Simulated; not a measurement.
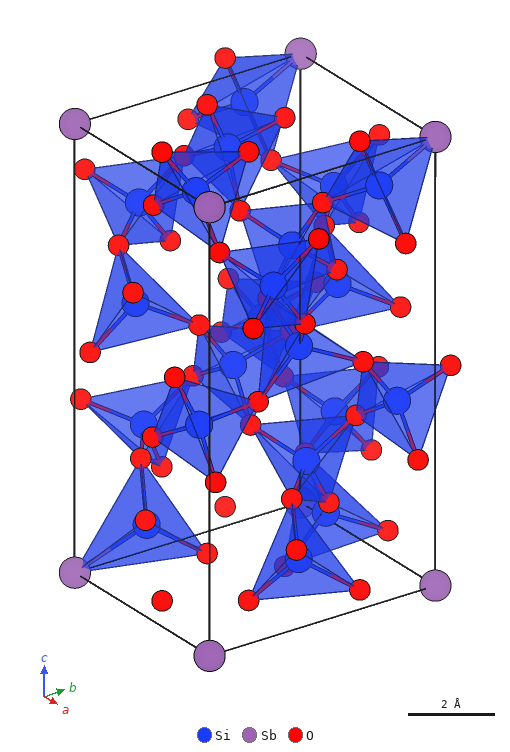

Drawn in the polyhedral manner and seen slightly off an axis. The frame is the simulation cell; atoms at its boundary are shown with their periodic copies. Some neighbours outside the box are added.

The lattice constants are a = 8.52 Å, b = 8.52 Å, c = 10.82 Å, α = 90.00°, β = 90.00°, γ = 120.00°.

Bond cut-offs: O–Si up to 2.05 Å, Sb–Si up to 2.72 Å (cut-off distances).

The composition is Si₁₈SbO₃₅.

### Which atoms are bonded to O?

Two Si in a bent arrangement at about 1.6 Å.

### What extended units do the bonds make?

The bonds build a three-dimensional framework.

Starting structure: a measured structure from the Crystallography Open Database, repeated into a supercell with a point defect put in. The atoms were relaxed in a fixed cell with DFT, PBE, plane-wave PAW, scalar-relativistic.

At this level of theory the run's own cell isn't at rest (compressed, at 5 GPa), so its distances can differ from those at equilibrium, the more so the softer the solid.

Timing: the run behind this (54 atoms in its input) took 21 min of wall time on 4 threads of Arm Neoverse V2, with a peak memory of 4.4 GiB. Launch command: `dft run input.yaml --threads 4 --pin off --max-ram 10240MiB --backend cpu --events-out ev --progress --plain --runs-dir out`. The host was shared, and the program was a development build.
